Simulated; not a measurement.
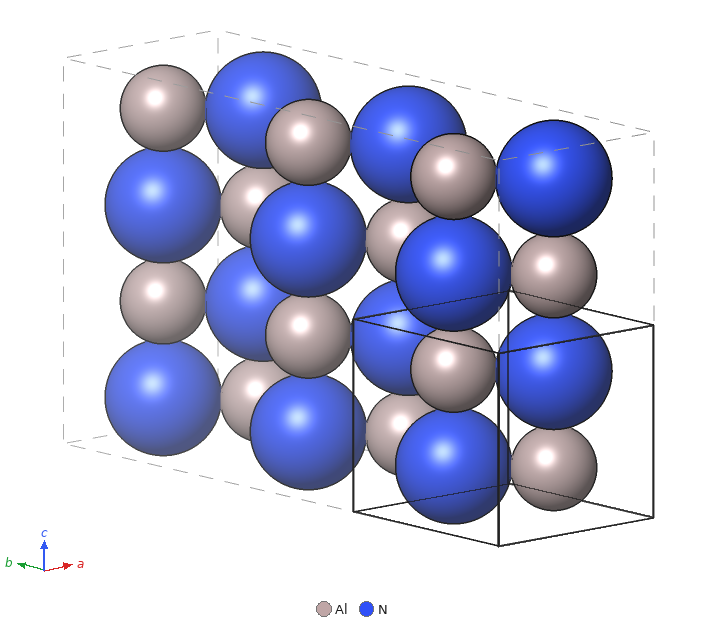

We look at a space-filling model of the crystal from a general direction. A block of 1×3×2 cells is shown, with one conventional unit cell in solid outline.

Caption:

Composition: AlN. The lattice is primitive hexagonal and the space group P6_3/mmc (No. 194). The cell comprises 2 formula units: 2 Al, 2 N. The Al atoms are each bonded to five N in a trigonal bipyramidal arrangement. Each N is bonded to five Al in a trigonal bipyramidal arrangement.

Its origin is a structure listed in the Materials Project. The cell was then strained or its atoms displaced on purpose. It was the input of a calculation with the program.

At this level of theory the cell isn't at rest (stretched, at -14 GPa), so its distances can differ from those at equilibrium, the more so the softer the solid.

Time and hardware: the LDA single point behind this (4 atoms in its input) took 1.6 s of wall time on one thread (processor not recorded). The program was a development build.
